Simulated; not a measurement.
HfS2 (space group P-3m1, No. 164). Coordinates: the end point of a relaxation with DFT PBE, scalar-relativistic, plane waves, PAW.

```xyz
3
Lattice="3.6518 0.0000 0.0000 -1.8259 3.1625 0.0000 0.0000 0.0000 6.8570" Properties=species:S:1:pos:R:3 pbc="T T T"
Hf    0.0000    0.0000    0.0000
S     1.8259    1.0542    5.4104
S     0.0000    2.1083    1.4466
```

Describe how the polyhedra about Hf are linked (bonds: Hf–S below 2.9 Å).

Hf: HfS6 octahedron, sharing edges with six neighbours.

They form layers of edge-sharing octahedra parallel to (001).

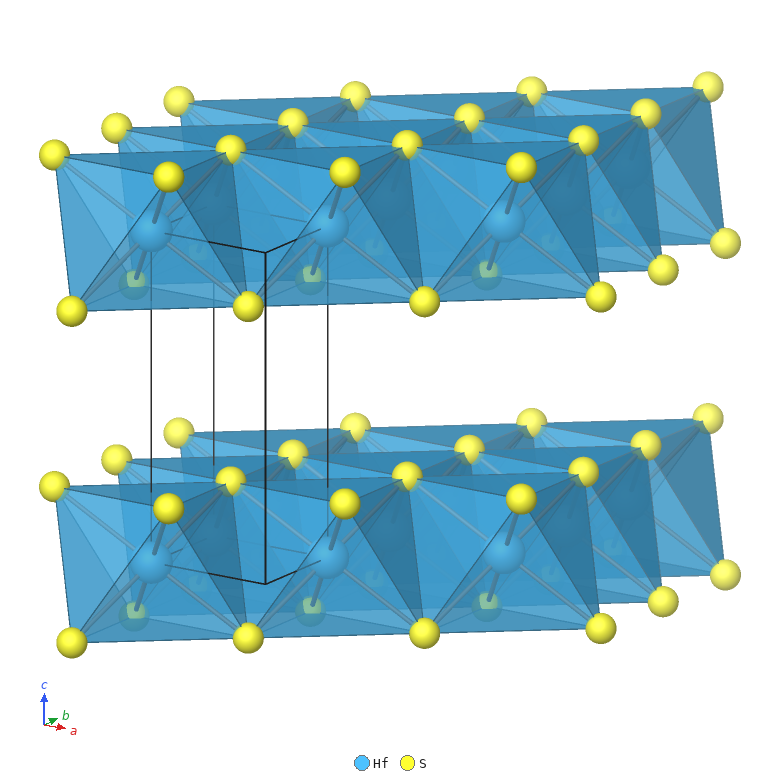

Polyhedra are drawn about Hf (bonds: Hf–S below 2.9 Å); other atoms are plain spheres.

Cost: the PBE cell relaxation behind this (3 atoms in its input) needed 81 s (wall time) on one thread of Arm Neoverse V2, with a peak memory of 0.47 GiB. The host was shared, and the program was a development build.
